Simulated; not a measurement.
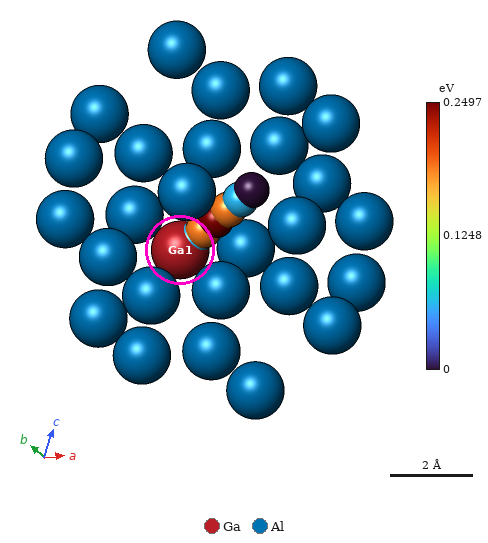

A nudged-elastic-band calculation for a defect cell of composition Al25Ga (26 atoms in the cell). Images are numbered from 0 (start) to 6 (end). The start is drawn whole; smaller spheres mark the moving atoms (Ga) in the later images, joined by lines and coloured by the energy of the image relative to the start. Style: spheres-only. Shown: the atoms within 4.9 Å of the middle of the path, from a free direction. The moving atom is ringed, with any periodic copies.

Computed with DFT PBE, scalar-relativistic, plane waves, PAW. Run with plane-wave cutoff 420 eV; k-point mesh 3 × 3 × 3; Gaussian smearing 0.1 eV; 5 movable images; climbing image.

Question: Describe the path and its energy.

Answer: The Ga atom travels furthest, 2.63 Å from end to end, along [0 −1 1], on a straight line. At the highest image its nearest neighbour (Al) is 2.62 Å away, against 2.81 Å at the start, and the surrounding atoms stand up to 0.16 Å off the mean of their end positions. The two ends have the same energy, and the highest point, image 3, lies 0.250 eV above the start. The band converged in 4 iterations, with a climbing image at the top.

A run of the PBE path search behind this (26 atoms in its input) took 5 min of wall time on 4 threads of AMD EPYC 7R43 (Zen 3), with a peak memory of 2.8 GiB. The command was `dft run input.yaml --threads 4 --pin off --max-ram 10240MiB --backend cpu --events-out ev --progress --plain --runs-dir out`. The host was shared, so the time is rough. The program was a development build.
